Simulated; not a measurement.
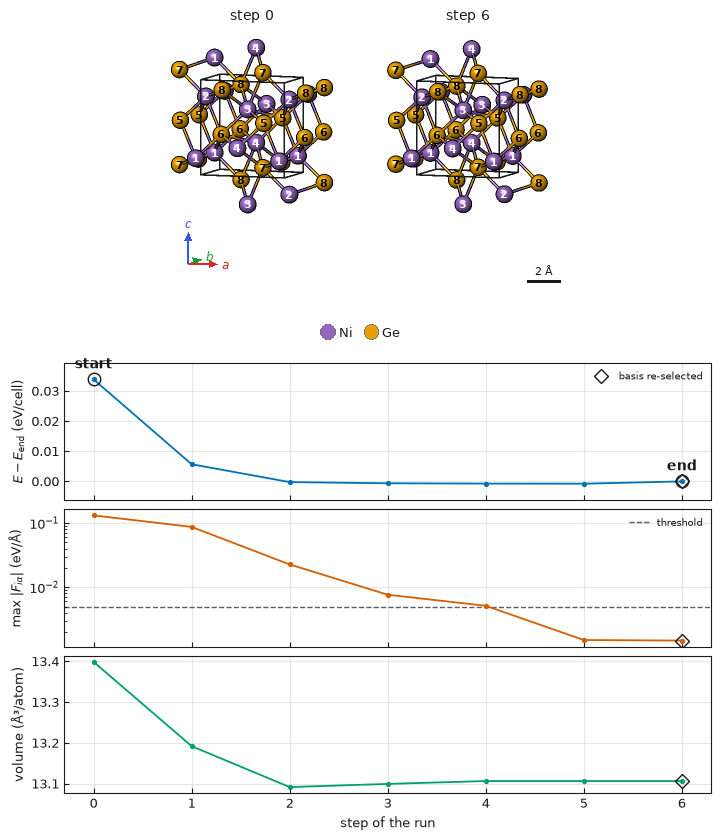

First and last geometry of a relaxation of solid NiGe (set up in Pnma), with the history of the run. Style: ball-and-stick. Shown: the cell of the calculation, slightly off an axis.

Level of theory: DFT PBEsol, scalar-relativistic, plane waves, PAW.

Input
```yaml
crystal:
  lattice:
    - [5.381, 0.0, 0.0]
    - [0.0, 3.428, 0.0]
    - [0.0, 0.0, 5.811]
  atoms:
    - { symbol: Ni, position: [0.995, 0.75, 0.19] }
    - { symbol: Ni, position: [0.005, 0.25, 0.81] }
    - { symbol: Ni, position: [0.505, 0.25, 0.69] }
    - { symbol: Ni, position: [0.495, 0.75, 0.31] }
    - { symbol: Ge, position: [0.812, 0.75, 0.583] }
    - { symbol: Ge, position: [0.188, 0.25, 0.417] }
    - { symbol: Ge, position: [0.688, 0.25, 0.083] }
    - { symbol: Ge, position: [0.312, 0.75, 0.917] }
basis:
  ecutwfc: 420
kpoints:
  mp_grid: { grid: [8, 10, 6] }
hamiltonian:
  xc: pbesol
scf:
  occupations: { method: gaussian, width: 0.1 }
output:
  forces: true
  stress: true
  eigenvalues: true
relax:
  adjacent_minimum: "off"
  f_tol: 0.005
  max_steps: 80
  cell: { stress_tol: 0.05 }
```

Run as
```bash
dft run input.yaml --threads 2 --pin off --max-ram 5120MiB --backend cpu --events-out ev --progress --plain --runs-dir out
```

Q: Read the history and describe the run.

A: It converged. The largest moves relative to the cell, 0.031 Å, are those of Ge5, Ge6, Ge7 and Ge8. Ge6 goes along −c. Largest moves by element: Ge 0.031 Å, Ni 0.013 Å. Cell: a 5.381 → 5.311 Å (−1.3 %), b 3.428 → 3.440 Å (+0.4 %), c 5.811 → 5.739 Å (−1.2 %). Volume −2.2 %. Some distances before and after: Ni1–Ge7 2.460 → 2.431 Å, Ni1–Ge6 2.399 → 2.381 Å, Ni1–Ge8 2.329 → 2.323 Å. The space group stays Pnma (No. 62). Over 5 accepted moves (6 points after the start) the energy falls by 33.9 meV per cell of the calculation. Largest force component: 0.13 eV/Å at the start, 0.0015 eV/Å at the end. Pressure: −3.25 GPa at the start and 0.00 GPa at the end. At 1 point the geometry stayed and the basis and grid were re-selected for the new cell (energy shift of 0.8 meV per cell of the calculation at most each time).

```csv
step,"E − E(0), meV/atom","largest force component, eV/Å","pressure, GPa","volume, Å³/atom",note
0,0.00,0.1325,-3.25,13.399,
1,-3.52,0.0876,-1.03,13.192,
2,-4.26,0.0227,0.14,13.092,
3,-4.31,0.0076,0.05,13.099,
4,-4.33,0.0051,0.03,13.106,
5,-4.33,0.0015,-0.01,13.106,
6,-4.24,0.0015,0.00,13.106,"same geometry, new basis"
```

A run of the PBEsol cell relaxation behind this (8 atoms in its input) needed 5.9 min (wall time) on 2 threads of AMD EPYC 7R43 (Zen 3), with a peak memory of 0.99 GiB. The host was shared with other jobs. The program was a development build.
